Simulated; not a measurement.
# Band-structure calculation of MnAlGe (part 2 of 2)

Continued. System: MnAlGe (P4/nmm, 6 atoms in the cell). Method: DFT PBEsol, scalar-relativistic, plane waves, PAW, spin-polarised; cutoff 420 eV, 10×10×6 k-mesh, Gaussian smearing of 0.1 eV, collinear spins. The structure derives from an entry of the Crystallography Open Database.

Geometry of the input (Å; fractional positions):
```
3.8887  0.0000  0.0000
0.0000  3.8887  0.0000
0.0000  0.0000  5.9150
Mn 0.0000  0.0000  0.0000
Mn 0.5000  0.5000  0.0000
Al 0.5000  0.0000  0.7058
Al 0.0000  0.5000  0.2942
Ge 0.5000  0.0000  0.2779
Ge 0.0000  0.5000  0.7221
```

## Output, continued
```
  k-point 1 ↑: bands = ["-67.3598", "-67.3309", "-36.3364", "-36.3364", "-36.2053", "-36.2053", "-36.1969", "-36.1650", "-11.9929", "-11.9879", "-11.9877", "-11.9838", "-11.9511", "-11.9511", "-11.9444", "-11.9444", "-11.9428", "-11.9374", "0.4158", "2.7367", "6.2931", "7.4130", "8.6024", "8.6024", "9.5899", "10.0932", "10.0932", "10.4888", "10.6306", "10.7769", "11.1522", "11.1522", "11.6717", "12.9054", "13.7247", "14.4219", "14.4219", "15.2802", "15.9055", "16.7048", "17.2218", "17.4772", "17.4772", "19.5109", "19.5109", "21.1694", "21.4641"]
  k-point 2 ↑: bands = ["-67.3598", "-67.3309", "-36.3364", "-36.3364", "-36.2053", "-36.2053", "-36.1969", "-36.1650", "-11.9918", "-11.9889", "-11.9871", "-11.9843", "-11.9512", "-11.9512", "-11.9443", "-11.9443", "-11.9424", "-11.9376", "0.7471", "1.9966", "6.7992", "7.9096", "8.4451", "8.4451", "9.5911", "10.1314", "10.4297", "10.5429", "10.5429", "10.8583", "11.1883", "11.1883", "11.6716", "12.9054", "13.4513", "13.4513", "14.4930", "14.8105", "14.8379", "16.8836", "16.9602", "18.9008", "18.9008", "19.9812", "19.9812", "20.9765", "21.3072"]
  k-point 83 ↓: bands = ["-65.2422", "-65.2422", "-34.2915", "-34.2915", "-34.1414", "-34.1414", "-34.1139", "-34.1139", "-12.0080", "-12.0080", "-11.9861", "-11.9861", "-11.9613", "-11.9613", "-11.9560", "-11.9560", "-11.9456", "-11.9456", "3.6758", "3.6758", "7.2318", "7.2318", "7.2749", "7.2749", "7.4906", "7.4906", "10.4184", "10.4184", "11.3223", "11.3223", "12.9176", "12.9176", "13.4046", "13.4046", "14.6053", "14.6053", "15.4487", "15.4487", "17.0049", "17.0049", "17.6241", "17.6241", "19.5321", "19.5321", "22.9407", "22.9407", "24.8067"]
--- Löwdin populations: 6 sites ---
  site symbol       q [e]    m [muB]
     0     Mn     14.5438     2.0609
     1     Mn     14.5438     2.0609
     2     Al      2.9569    -0.0465
     3     Al      2.9569    -0.0465
     4     Ge     14.3114    -0.0885
     5     Ge     14.3114    -0.0885
  spilling = 0.005870 (of n_electrons = 64.000000)
--- Bader charges: 6 sites ---
  site symbol  charge [e]  shift [e]    m [muB]
     0     Mn     -0.2277     0.0005     2.0278
     1     Mn     -0.2277     0.0005     2.0278
     2     Al      1.3998     0.0029    -0.0250
     3     Al      1.3998     0.0029    -0.0250
     4     Ge     -1.1721     0.0024    -0.0686
     5     Ge     -1.1721     0.0024    -0.0686
  estimated error of the sums over rays = 8.5e-4 e
```

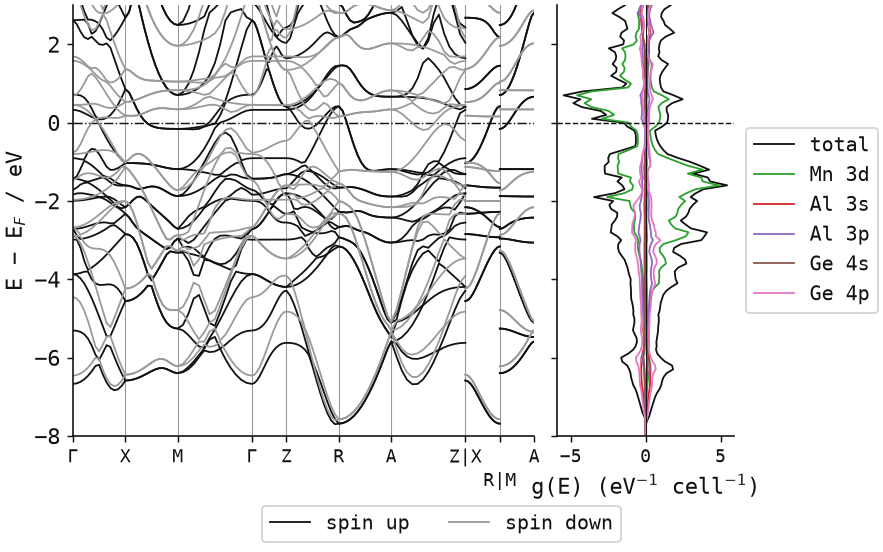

Fig. 1: Band structure along Γ–X–M–Γ–Z–R–A–Z|X–R|M–A and density of states (projected on Löwdin-orthogonalised atomic shells), with energies from the Fermi level. Bands cross the Fermi level: a metal at this level of theory.

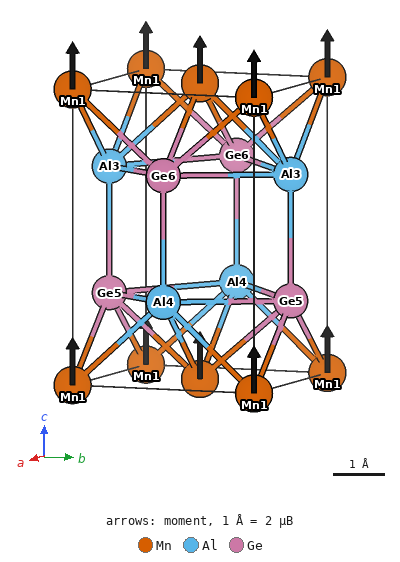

Fig. 2: Magnetic moments of the sites as black arrows (ball-and-stick view of the cell of the calculation, seen slightly off an axis; atoms are numbered from 1 in the order of the input); small moments hardly show. The run is collinear, so the axis drawn is arbitrary. Site moments: Mn1, Mn2 (1.94 μB). They are counted near the atoms and needn't add up to the moment of the cell.

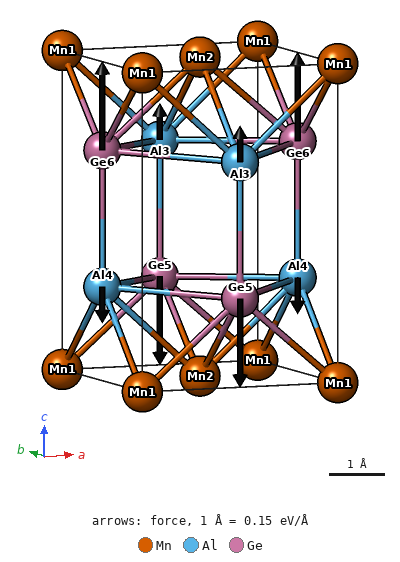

Fig. 3: Forces on the atoms as black arrows (ball-and-stick view of the cell of the calculation, seen slightly off an axis; atoms are numbered from 1 in the order of the input). The largest act on Ge5, Ge6 (0.25 eV/Å); Al3, Al4 (0.10 eV/Å). The geometry is not a stationary point of this energy.

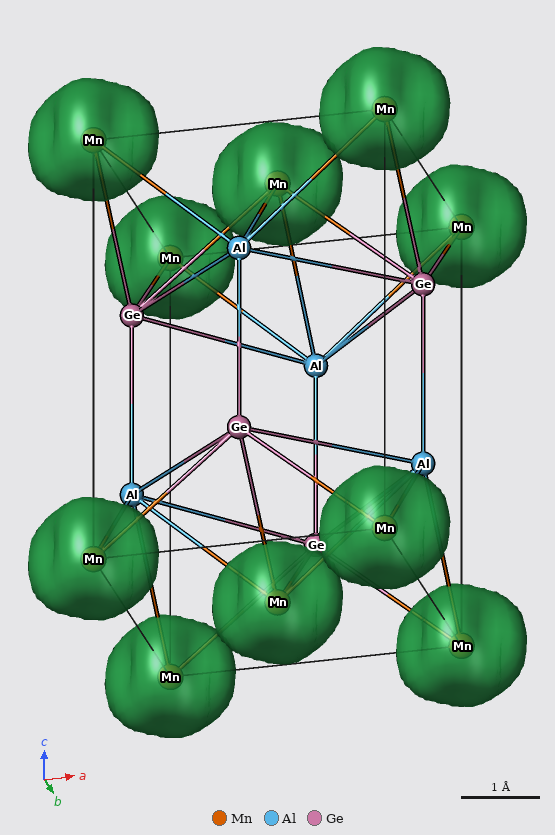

Fig. 4: Isosurfaces of the spin density (up minus down) at +0.2 (green) and −0.2 e/Å³ (red), seen at an oblique angle. Sticks mark near contacts. The outline is the cell set on symmetry axes. The cell of the calculation (6 atoms) carries 3.9 μB net. Only one sign reaches the isovalue. The fields are those of the smooth PAW valence density.

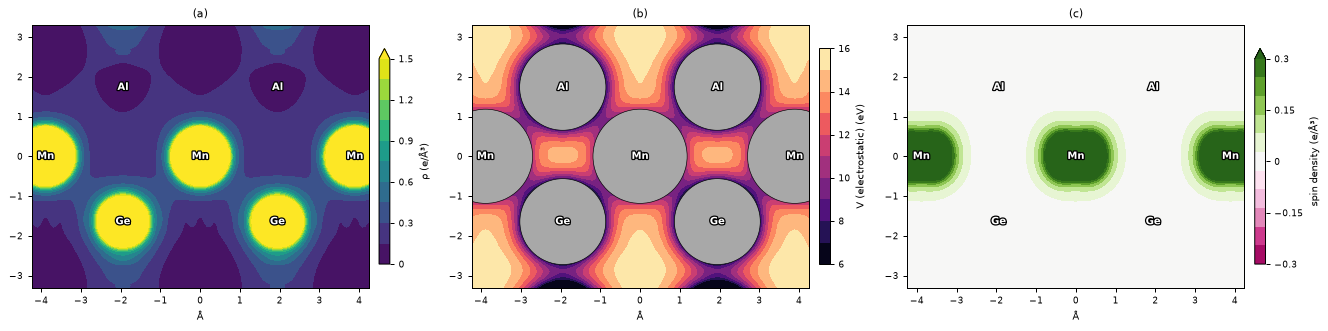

Fig. 5: (a) valence pseudo-density; (b) electrostatic potential (local pseudopotential plus Hartree) felt by an electron; (c) magnetisation density (up minus down) on the (010) plane of the conventional cell. Grey discs, where drawn, cover atomic cores. Atoms in the plane: Mn, Al and Ge. Mn–Ge (2.55 Å): the density is about 0.34 e/Å³ at the midpoint. Mn–Al (2.61 Å): ρ at the midpoint is about 0.27 e/Å³. Away from the nuclei the density in this plane falls to 0.05 e/Å³ at its lowest. The cell of the calculation (6 atoms) carries 3.9 μB net. Outside the cores the potential energy rises away from the atoms and is highest about 2.3 Å from the nearest atoms; outside the discs it spans about 9 eV, and its zero is arbitrary.

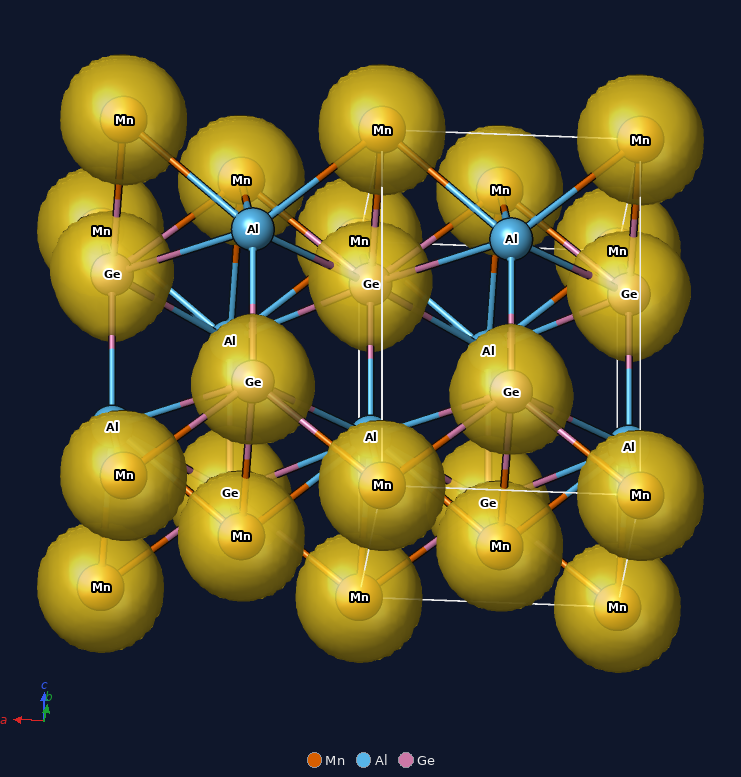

Fig. 6: Isosurface of the valence charge density (pseudo) at 0.5 e/Å³ (yellow), seen at an oblique angle. Sticks mark near contacts. The outline is the cell set on symmetry axes. At this value the density breaks into separate islands; it holds about 75 % of the electrons treated as valence (semicore included). It is pinched off along the Al–Ge (2.53 Å), Mn–Ge (2.55 Å), Mn–Al (2.61 Å) and Al–Ge (2.75 Å) contacts. On the grid the lowest density along these lines, outside the cores, is 0.3 e/Å³ (Al–Ge, 2.53 Å), 0.34 e/Å³ (Mn–Ge, 2.55 Å), 0.25 e/Å³ (Mn–Al, 2.61 Å) and 0.22 e/Å³ (Al–Ge, 2.75 Å).

Time and hardware: the PBEsol single point behind this (6 atoms in its input) took 7.7 min (wall time) on one thread of Intel Xeon at 2.5 GHz (Skylake/Cascade Lake), with a peak memory of 0.88 GiB. Launch command: `dft run input.yaml --threads 1 --pin off --max-ram 2560MiB --backend cpu --events-out ev --progress --plain --runs-dir out`. The host was shared with other jobs. The program was a development build.
